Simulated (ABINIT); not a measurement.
## Ta₂C: geometry relaxation (part 1 of 3)

Ta₂C (3 atoms in the cell), computed with Kohn-Sham DFT of a periodic cell, r2SCAN, JTH PAW PBE v2.0, no spin polarisation (ABINIT 10.8.3).

The structure derives from an entry of the Crystallography Open Database.

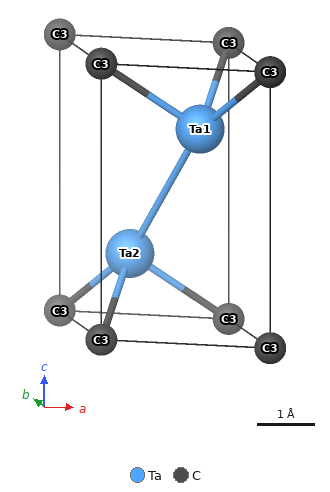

*The starting structure (ball-and-stick view of the cell of the calculation, seen slightly off an axis; atoms are numbered from 1 in the order of the input). An atom can appear more than once, as a periodic image.*

Near neighbours in the periodic cell (some may lie outside the picture): Ta has 3 C at 2.18 Å and 12 Ta at 3.04 to 3.11 Å; C has 6 Ta at 2.18 Å.

Results in brief

- outcome: converged
- space group (tolerance 0.01 Å): P-3m1 (164)
- electrons treated: 30
- free energy: −1088.9066 eV
- Fermi energy: 2.831 eV
- gap on the k-point mesh: none (metallic)
- pressure: 0.02 GPa
- final volume: 41.50 Å³
- largest force (length of the vector) at the end: 0.001 eV/Å
- final cell: a = 3.112 Å, b = 3.112 Å, c = 4.947 Å, α = 90.00°, β = 90.00°, γ = 120.00°
- hardware: 1 thread of Arm Neoverse V2, 24 GiB of memory available, shared host

Spin–orbit coupling is left out, which matters for Ta.

Input file
```
# Pseudopotentials
pp_dirpath "./"
pseudos "Ta.GGA_PBE-JTH.xml, C.GGA_PBE-JTH.xml"

# Structure
acell 3*1.0 Angstrom
rprim
     3.1059000000     0.0000000000     0.0000000000
    -1.5529500000     2.6897883016     0.0000000000
     0.0000000000     0.0000000000     4.9464000000
ntypat 2
znucl 73 6
natom 3
typat 1 1 2
xred
     0.6666666667     0.3333333333     0.7479900000
     0.3333333333     0.6666666667     0.2520100000
     0.0000000000     0.0000000000     0.0000000000
chkprim 0
chksymtnons 0
tolsym 1.0e-6

# Plane-wave basis
ecut 23.0
pawecutdg 45.0
pawovlp -1

# k points
kptopt 1
ngkpt 5 5 3
nshiftk 1
shiftk 0.0 0.0 0.0

# Exchange and correlation
ixc -497498
usekden 1
pawxcdev 0

# Bands and occupations
nband 19
occopt 3
tsmear 0.00183747

# SCF cycle
nstep 100
tolvrs 1.0e-7

# Output
iomode 3
prtwf 0
prtden 0
prteig 0
prtebands 0

# Relaxation
ionmov 2
ntime 60
tolmxf 0.0001
optcell 2
dilatmx 1.08
ecutsm 0.5
```

Launch command:
```bash
abinit run.abi > log 2>&1
```

Log
```
.Version 10.8.3 of ABINIT
 Symmetries : space group P-3 m 1 (#164); Bravais hP (primitive hexag.)
================================================================================
 Values of the parameters that define the memory need of the present run
     intxc =       0    ionmov =       2      iscf =      17    lmnmax =      18
     lnmax =       6     mgfft =      45  mpssoang =       3    mqgrid =    3049
     natom =       3  nloc_mem =       2    nspden =       1   nspinor =       1
    nsppol =       1      nsym =      12    n1xccc =       1    ntypat =       2
    occopt =       3   xclevel =       2
       mpw =        1860          nfft =       40500          nkpt =          12
 PAW method is used; the additional fine FFT grid is defined by:
   mgfftf=        64    nfftf =    102400
================================================================================
================================================================================

--------------------------------------------------------------------------------
------------- Echo of variables that govern the present computation ------------
--------------------------------------------------------------------------------
 -outvars: echo values of preprocessed input variables --------
            acell      1.8897261259E+00  1.8897261259E+00  1.8897261259E+00 Bohr
              amu      1.80947900E+02  1.20110000E+01
          chkprim           0
      chksymtnons           0
          dilatmx      1.08000000E+00
             ecut      2.30000000E+01 Hartree
           ecutsm      5.00000000E-01 Hartree
           ionmov           2
              ixc     -497498
         kptrlatt        5    0    0      0    5    0      0    0    3
          kptrlen      2.80420239E+01
            natom           3
            nband          19
            ngfft          30      30      45
          ngfftdg          40      40      64
             nkpt          12
            nstep         100
             nsym          12
            ntime          60
           ntypat           2
           occopt           3
          optcell           2
        pawecutdg      4.50000000E+01 Hartree
          pawovlp     -1.0000000000E+00
         pawxcdev           0
           prtden           0
        prtebands           0
           prteig           0
          prtkden           1
            prtwf           0
            rprim      3.1059000000E+00  0.0000000000E+00  0.0000000000E+00
                      -1.5529500000E+00  2.6897883016E+00  0.0000000000E+00
                       0.0000000000E+00  0.0000000000E+00  4.9464000000E+00
          spgroup         164
           tolmxf      1.00000000E-04
           tolsym      1.00000000E-06
           tolvrs      1.00000000E-07
           tsmear      1.83747000E-03 Hartree
            typat      1  1  2
          usekden           1
           useylm           1
           xangst      1.5529500000E+00  8.9659610053E-01  3.6998577360E+00
                       1.3184603497E-17  1.7931922011E+00  1.2465422640E+00
                       0.0000000000E+00  0.0000000000E+00  0.0000000000E+00
            xcart      2.9346501872E+00  1.6943210756E+00  6.9917178259E+00
                       2.4915289689E-17  3.3886421511E+00  2.3556234833E+00
                       0.0000000000E+00  0.0000000000E+00  0.0000000000E+00
             xred      6.6666666667E-01  3.3333333333E-01  7.4799000000E-01
                       3.3333333333E-01  6.6666666667E-01  2.5201000000E-01
                       0.0000000000E+00  0.0000000000E+00  0.0000000000E+00
            znucl       73.00000    6.00000

================================================================================

 chkinp: Checking input parameters for consistency.

================================================================================
== DATASET  1 ==================================================================

--- !DatasetInfo
iteration_state: {dtset: 1, }
dimensions: {natom: 3, nkpt: 12, mband: 19, nsppol: 1, nspinor: 1, nspden: 1, mpw: 1860, }
cutoff_energies: {ecut:  23.0, pawecutdg:  45.0, }
electrons: {nelect:   3.00000000E+01, charge:   0.00000000E+00, occopt:   3.00000000E+00, tsmear:   1.83747000E-03, }
meta: {optdriver: 0, ionmov: 2, optcell: 2, iscf: 17, paral_kgb: 0, }
...

 Real(R)+Recip(G) space primitive vectors, cartesian coordinates (Bohr,Bohr^-1):
 R(1)=  5.8693004  0.0000000  0.0000000  G(1)=  0.1703781  0.0983678  0.0000000
 R(2)= -2.9346502  5.0829632  0.0000000  G(2)=  0.0000000  0.1967356  0.0000000
 R(3)=  0.0000000  0.0000000  9.3473413  G(3)=  0.0000000  0.0000000  0.1069823
 Unit cell volume ucvol=  2.7886333E+02 bohr^3
 Angles (23,13,12)=  9.00000000E+01  9.00000000E+01  1.20000000E+02 degrees

 Coarse grid specifications (used for wave-functions):

 getcut: wavevector=  0.0000  0.0000  0.0000  ngfft=  30  30  45
         ecut(hartree)=     26.827   => boxcut(ratio)=   2.01889

 Fine grid specifications (used for densities):

 getcut: wavevector=  0.0000  0.0000  0.0000  ngfft=  40  40  64
         ecut(hartree)=     52.488   => boxcut(ratio)=   2.08967

--- Pseudopotential description ------------------------------------------------
- pspini: atom type   1  psp file is ./Ta.GGA_PBE-JTH.xml
 Pseudopotential format is: paw10
 basis_size (lnmax)=  6 (lmn_size= 18), orbitals=   0   0   1   1   2   2
 Spheres core radius: rc_sph= 2.41973345
 Shapefunction is SIN type: shapef(r)=[sin(pi*r/rshp)/(pi*r/rshp)]**2
 Radius for shape functions =  2.11065461
 Compensation charge density is not taken into account in XC energy/potential

- pspini: atom type   2  psp file is ./C.GGA_PBE-JTH.xml
 Pseudopotential format is: paw10
 basis_size (lnmax)=  4 (lmn_size=  8), orbitals=   0   0   1   1
 Spheres core radius: rc_sph= 1.50736703
 Shapefunction is SIN type: shapef(r)=[sin(pi*r/rshp)/(pi*r/rshp)]**2
 Radius for shape functions =  1.30052589
 Compensation charge density is not taken into account in XC energy/potential

   4.74577619E+03                                ecore*ucvol(ha*bohr**3)
--------------------------------------------------------------------------------

================================================================================

=== [ionmov= 2] Broyden-Fletcher-Goldfarb-Shanno method (forces)
================================================================================

--- Iteration: ( 1/60) Internal Cycle: (1/1)
--------------------------------------------------------------------------------

---SELF-CONSISTENT-FIELD CONVERGENCE--------------------------------------------

--- !BeginCycle
iteration_state: {dtset: 1, itime: 1, icycle: 1, }
solver: {iscf: 17, nstep: 100, nline: 4, wfoptalg: 10, }
tolerances: {tolvrs: 1.00E-07, }
...

     iter   Etot(hartree)      deltaE(h)  residm     nres2
 ETOT  1  -36.777878276699    -3.678E+01 5.263E+00 4.003E+00
 ETOT  2  -40.024224273294    -3.246E+00 1.008E-01 1.175E+01
 ETOT  3  -40.042452527763    -1.823E-02 3.338E-02 1.073E+01
 ETOT  4  -40.042170515112     2.820E-04 9.455E-03 1.023E+01
 ETOT  5  -40.040190177941     1.980E-03 1.210E-02 1.161E+01
 ETOT  6  -40.020730009223     1.946E-02 2.959E-03 2.105E+00
 ETOT  7  -40.021892584714    -1.163E-03 1.740E-03 2.512E+00
 ETOT  8  -40.020559074443     1.334E-03 1.156E-03 1.531E+00
 ETOT  9  -40.016602404195     3.957E-03 5.366E-04 1.703E-01
 ETOT 10  -40.016729708522    -1.273E-04 3.337E-04 1.440E-01
 ETOT 11  -40.016469235948     2.605E-04 2.994E-04 7.131E-02
 ETOT 12  -40.016368733441     1.005E-04 2.106E-04 2.990E-02
 ETOT 13  -40.016338898203     2.984E-05 1.725E-04 8.465E-03
 ETOT 14  -40.016354089145    -1.519E-05 1.172E-04 7.776E-03
 ETOT 15  -40.016376318401    -2.223E-05 1.103E-04 1.523E-02
 ETOT 16  -40.016376899933    -5.815E-07 7.073E-05 1.478E-02
 ETOT 17  -40.016341766428     3.513E-05 6.197E-05 4.447E-03
 ETOT 18  -40.016330874007     1.089E-05 4.646E-05 1.202E-03
 ETOT 19  -40.016331223008    -3.490E-07 3.290E-05 6.113E-05
 ETOT 20  -40.016331691414    -4.684E-07 2.499E-05 6.946E-05
 ETOT 21  -40.016331416219     2.752E-07 1.717E-05 1.999E-06
 ETOT 22  -40.016331459839    -4.362E-08 1.389E-05 8.451E-07
 ETOT 23  -40.016331460952    -1.113E-09 9.393E-06 1.775E-07
 ETOT 24  -40.016331459355     1.597E-09 7.566E-06 9.908E-09

 At SCF step   24       nres2   =  9.91E-09 < tolvrs=  1.00E-07 =>converged.

Result for kinetic energy density :

--------------------------------------------------------------------------------
 Total kinetic energy density [Ha/Bohr^3]
)     Maximum=    7.8547E-01  at reduced coord.    0.0000    0.0000    0.0000
)     Minimum=    5.3164E-03  at reduced coord.    0.0000    0.0000    0.5000
   Integrated=    1.5113E+01
--------------------------------------------------------------------------------

 Cartesian components of stress tensor (hartree/bohr^3)
  sigma(1 1)= -7.69085717E-05  sigma(3 2)=  0.00000000E+00
  sigma(2 2)= -7.69085711E-05  sigma(3 1)=  0.00000000E+00
  sigma(3 3)= -5.72983202E-05  sigma(2 1)=  0.00000000E+00

--- !ResultsGS
iteration_state: {dtset: 1, itime: 1, icycle: 1, }
comment   : Summary of ground state results
lattice_vectors:
- [  5.8693004,   0.0000000,   0.0000000, ]
- [ -2.9346502,   5.0829632,   0.0000000, ]
- [  0.0000000,   0.0000000,   9.3473413, ]
lattice_lengths: [   5.86930,    5.86930,    9.34734, ]
lattice_angles: [ 90.000,  90.000, 120.000, ] # degrees, (23, 13, 12)
lattice_volume:   2.7886333E+02
convergence: {deltae:  1.597E-09, res2:  9.908E-09, residm:  7.566E-06, diffor: null, }
etotal    :  -4.00163315E+01
entropy   :   0.00000000E+00
fermie    :   1.04060942E-01
cartesian_stress_tensor: # hartree/bohr^3
- [ -7.69085717E-05,   0.00000000E+00,   0.00000000E+00, ]
- [  0.00000000E+00,  -7.69085711E-05,   0.00000000E+00, ]
- [  0.00000000E+00,   0.00000000E+00,  -5.72983202E-05, ]
pressure_GPa:   2.0704E+00
xred      :
- [  6.6667E-01,   3.3333E-01,   7.4799E-01, Ta]
- [  3.3333E-01,   6.6667E-01,   2.5201E-01, Ta]
- [  0.0000E+00,   0.0000E+00,   0.0000E+00,  C]
cartesian_forces: # hartree/bohr
- [  3.67014131E-28,   2.82527610E-28,  -9.53840999E-03, ]
- [ -3.67014131E-28,  -1.41263805E-28,   9.53840999E-03, ]
- [ -0.00000000E+00,  -1.41263805E-28,  -0.00000000E+00, ]
force_length_stats: {min:   1.41263805E-28, max:   9.53840999E-03, mean:   6.35893999E-03, }
...

 Integrated electronic density in atomic spheres:
 ------------------------------------------------
 Atom  Sphere_radius  Integrated_density
    1        2.41973         10.61092621
    2        2.41973         10.61092621
    3        1.50737          2.50522866

---OUTPUT-----------------------------------------------------------------------

 Cartesian coordinates (xcart) [bohr]
  2.93465018722849E+00  1.69432107556488E+00  6.99171782586122E+00
  2.49152896885264E-17  3.38864215112976E+00  2.35562348332904E+00
  0.00000000000000E+00  0.00000000000000E+00  0.00000000000000E+00
 Reduced coordinates (xred)
  6.66666666666667E-01  3.33333333333333E-01  7.47990000000000E-01
  3.33333333333333E-01  6.66666666666667E-01  2.52010000000000E-01
  0.00000000000000E+00  0.00000000000000E+00  0.00000000000000E+00
 Cartesian forces (fcart) [Ha/bohr]; max,rms= 9.53841E-03 4.49645E-03 (free atoms)
  3.67014131343177E-28  2.82527610037986E-28 -9.53840998514642E-03
 -3.67014131343177E-28 -1.41263805018993E-28  9.53840998514642E-03
 -0.00000000000000E+00 -1.41263805018993E-28 -0.00000000000000E+00
 Gradient of E wrt nuclear positions in reduced coordinates (gred)
 -2.15411617852351E-27 -3.59019363087251E-28  8.91587736781519E-02
  2.15411617852351E-27 -3.59019363087252E-28 -8.91587736781519E-02
  0.00000000000000E+00  7.18038726174503E-28  0.00000000000000E+00
 Scale of Primitive Cell (acell) [bohr]
  1.88972612590778E+00  1.88972612590778E+00  1.88972612590778E+00
 Real space primitive translations (rprimd) [bohr]
  5.86930037445698E+00  0.00000000000000E+00  0.00000000000000E+00
 -2.93465018722849E+00  5.08296322669464E+00  0.00000000000000E+00
  0.00000000000000E+00  0.00000000000000E+00  9.34734130919025E+00
 Unitary Cell Volume (ucvol) [Bohr^3]=  2.78863327130182E+02
 Angles (23,13,12)= [degrees]
  9.00000000000000E+01  9.00000000000000E+01  1.20000000000130E+02
 Lengths [Bohr]
  5.86930037445698E+00  5.86930037443392E+00  9.34734130919025E+00
 Stress tensor in cartesian coordinates (strten) [Ha/bohr^3]
 -7.69085717153353E-05  0.00000000000000E+00  0.00000000000000E+00
  0.00000000000000E+00 -7.69085710768808E-05  0.00000000000000E+00
  0.00000000000000E+00  0.00000000000000E+00 -5.72983201903229E-05
 Total energy (etotal) [Ha]= -4.00163314593547E+01

--- Iteration: ( 2/60) Internal Cycle: (1/1)
--------------------------------------------------------------------------------

---SELF-CONSISTENT-FIELD CONVERGENCE--------------------------------------------

--- !BeginCycle
iteration_state: {dtset: 1, itime: 2, icycle: 1, }
solver: {iscf: 17, nstep: 100, nline: 4, wfoptalg: 10, }
tolerances: {tolvrs: 1.00E-07, }
...

     iter   Etot(hartree)      deltaE(h)  residm     nres2
 ETOT  1  -40.015978938741    -4.002E+01 8.384E-03 1.019E-01
 ETOT  2  -40.016561042123    -5.821E-04 1.858E-05 1.859E-02
 ETOT  3  -40.016432385374     1.287E-04 3.761E-05 2.438E-03
 ETOT  4  -40.016441801260    -9.416E-06 2.742E-06 2.519E-04
 ETOT  5  -40.016442827902    -1.027E-06 4.495E-06 3.365E-05
 ETOT  6  -40.016443033861    -2.060E-07 9.276E-07 3.587E-06
 ETOT  7  -40.016443032913     9.474E-10 1.310E-06 2.898E-07
 ETOT  8  -40.016443033069    -1.553E-10 5.643E-07 2.749E-08

 At SCF step    8       nres2   =  2.75E-08 < tolvrs=  1.00E-07 =>converged.

Result for kinetic energy density :

--------------------------------------------------------------------------------
 Total kinetic energy density [Ha/Bohr^3]
)     Maximum=    7.8238E-01  at reduced coord.    0.0000    0.0000    0.0000
)     Minimum=    5.2503E-03  at reduced coord.    0.0000    0.0000    0.5000
   Integrated=    1.5084E+01
```
